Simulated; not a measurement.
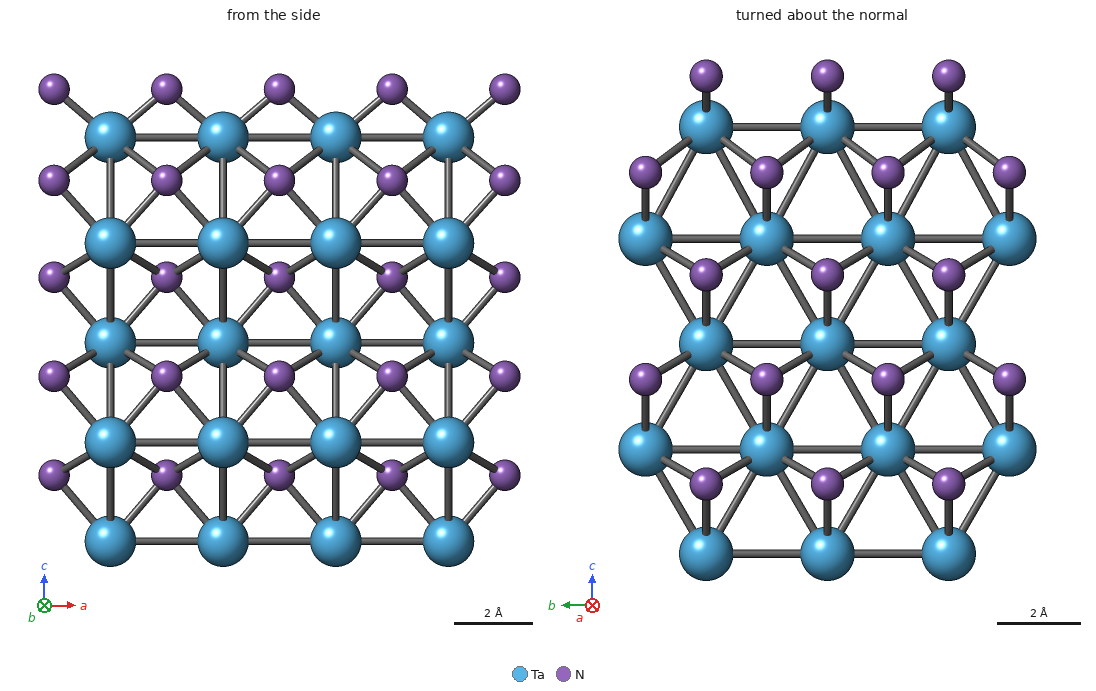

A ball-and-stick picture of a periodic slab, seen from the side and turned about the normal. The surface normal points up in side views; the vacuum is left out. 4×3 cells are drawn in the plane, with atoms at the edges repeated.

The cell holds 5 Ta, 5 N. The slab was cut from bulk TaN (P-6m2).

### Which species face the vacuum on either side?

The top face ends in N, the bottom face in Ta. The faces differ, so the slab can carry a dipole.

### Give the thickness from the bottom atom to the top atom.

About 12 Å from the lowest to the highest atom.

### What is the order of the atomic planes, starting from the top?

Ten planes: N / Ta / N / Ta / N / Ta / N / Ta / N / Ta.

### What is the orientation of the surface?

(1 0 0).

Calculation details: DFT PBE, scalar-relativistic, plane waves, PAW; plane waves up to 420 eV, a 12×12×1 mesh of k-points, Gaussian smearing of 0.1 eV, no spin polarisation.

### Give the work function of each face.

7.86 eV at the top and 4.70 eV at the bottom.

Its origin is a structure based on an entry of the Crystallography Open Database, from which, or from its relaxed cell, a slab was cut. The atoms were relaxed in a fixed cell with DFT PBE, scalar-relativistic, plane waves, PAW.

Run time: the PBE relaxation behind this (10 atoms in its input) took 20 min of wall time on one thread of Intel Xeon at 2.5 GHz (Skylake/Cascade Lake), with a peak memory of 0.74 GiB. Launch command: `dft run input.yaml --threads 1 --pin off --max-ram 2560MiB --backend cpu --events-out ev --progress --plain --runs-dir out`. The host was shared with other jobs. The program was a development build.
